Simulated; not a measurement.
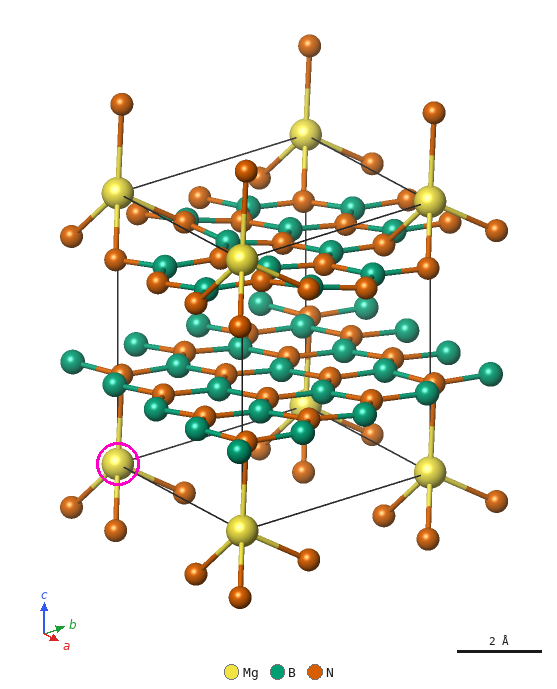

Ball-and-stick drawing of the structure, looking slightly off an axis. The simulation cell is outlined; an atom on or near a face, edge or corner is repeated at each equivalent position. Periodic images bonded to atoms of the box are shown as well.

Contacts drawn as bonds: B–N up to 1.80 Å, Mg–N up to 2.76 Å (cut-off distances).

The composition is MgB17N18.

What are the neighbours of B?

Each B has three N in a trigonal planar arrangement at about 1.4 to 1.5 Å.

What is the environment of the ringed atom?

It is the only magnesium atom in the cell, bonded to four N at about 1.9 to 2.2 Å.

What extended units do the bonds make?

The bonds build MgB17N18 layers parallel to (001).

The cell started as a measured structure from the Crystallography Open Database, repeated into a supercell with a point defect put in. The atoms were relaxed in a fixed cell with DFT, PBE, plane-wave PAW, scalar-relativistic.

At this level of theory the cell isn't at rest (compressed, at 9 GPa), so its distances can differ from those at equilibrium, the more so the softer the solid.

The run behind this (36 atoms in its input) took 5.4 min (wall time) on 4 threads of Intel Xeon Platinum 8259CL (Skylake/Cascade Lake), with a peak memory of 1.7 GiB. Launch command: `dft run input.yaml --threads 4 --pin off --max-ram 8192MiB --backend cpu --events-out ev --progress --plain --runs-dir out`. The host was shared, and the program was a development build.
